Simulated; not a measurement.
This input was run:

```
crystal:
  lattice:
    - [3.3456686072, 0.0, 0.0]
    - [0.0, 5.7118551064, 0.0]
    - [0.0, 0.0, 3.9213611435]
  atoms:
    - { symbol: Sn, position: [0.0, 0.2347370267, 0.5269398131] }
    - { symbol: Sn, position: [0.5, 0.7652629733, 0.0269398131] }
    - { symbol: O, position: [0.0, 0.8833579731, 0.7230611869] }
    - { symbol: O, position: [0.5, 0.1166420269, 0.2230611869] }
basis:
  ecutwfc: 420
kpoints:
  mp_grid: { grid: [8, 6, 6] }
  band_path:
    path:
      - [[0.0, 0.0, 0.0], [0.5, 0.0, 0.0], [0.5, 0.5, 0.0], [0.0, 0.5, 0.0], [0.0, 0.0, 0.0], [0.0, 0.0, 0.5], [0.5, 0.0, 0.5], [0.5, 0.5, 0.5], [0.0, 0.5, 0.5], [0.0, 0.0, 0.5]]
      - [[0.5, 0.0, 0.0], [0.5, 0.0, 0.5]]
      - [[0.0, 0.5, 0.0], [0.0, 0.5, 0.5]]
      - [[0.5, 0.5, 0.0], [0.5, 0.5, 0.5]]
    npoints: 14
hamiltonian:
  xc: pbe
  dispersion: d3bj
scf:
  occupations: { method: gaussian, width: 0.02 }
output:
  forces: true
  stress: true
  eigenvalues: true
  populations: true
  dos: { projected: true, de: 0.02, nscf_kmesh: { grid: [12, 9, 9] } }
  bader: true
```

Predict the main features of the band structure and density of states. The path is Γ–X–S–Y–Γ–Z–U–R–T–Z|X–U|Y–T|S–R.

The material is gapped. The gap along this path is 1.30 eV and indirect, from the valence-band top at Γ to the conduction-band bottom between S and Y; the smallest direct gap is 1.90 eV, between S and Y. The top valence level at Γ is a single band, not degenerate (spin aside). The top valence band spans 1.5 eV and the lowest conduction band 2.4 eV. The direct gaps are 4.01 eV at Z, 4.85 eV at Y and 3.02 eV at S.

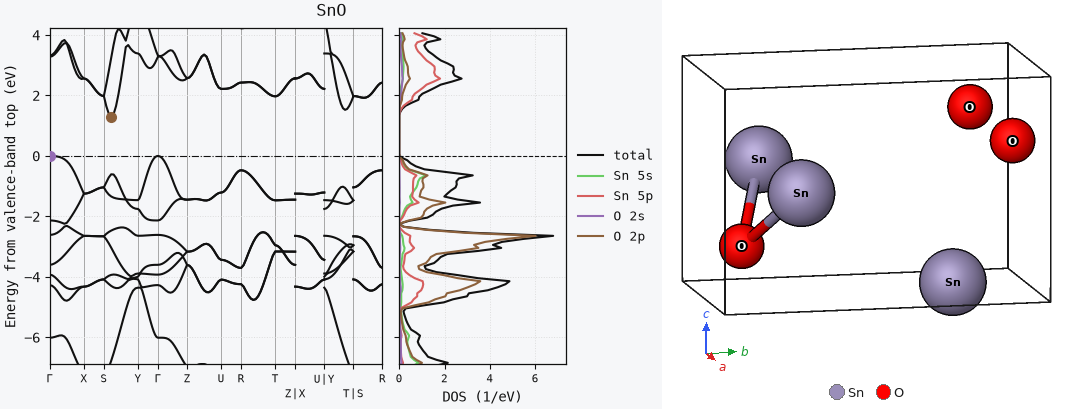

Band structure and density of states, beside the structure. Energies are counted from the top of the valence band. The partial curves are projected on Löwdin-orthogonalised atomic shells.

Simulated data, not a measurement (program: the program).

Cost: a run of the PBE+D3(BJ) single point behind this (4 atoms in its input) took 3.5 min of wall time on one thread of Intel Xeon at 2.5 GHz (Skylake/Cascade Lake), with a peak memory of 0.52 GiB. Launch command: `dft run input.yaml --threads 1 --pin off --max-ram 2560MiB --backend cpu --events-out ev --progress --plain --runs-dir out`. The host was shared, and the program was a development build.
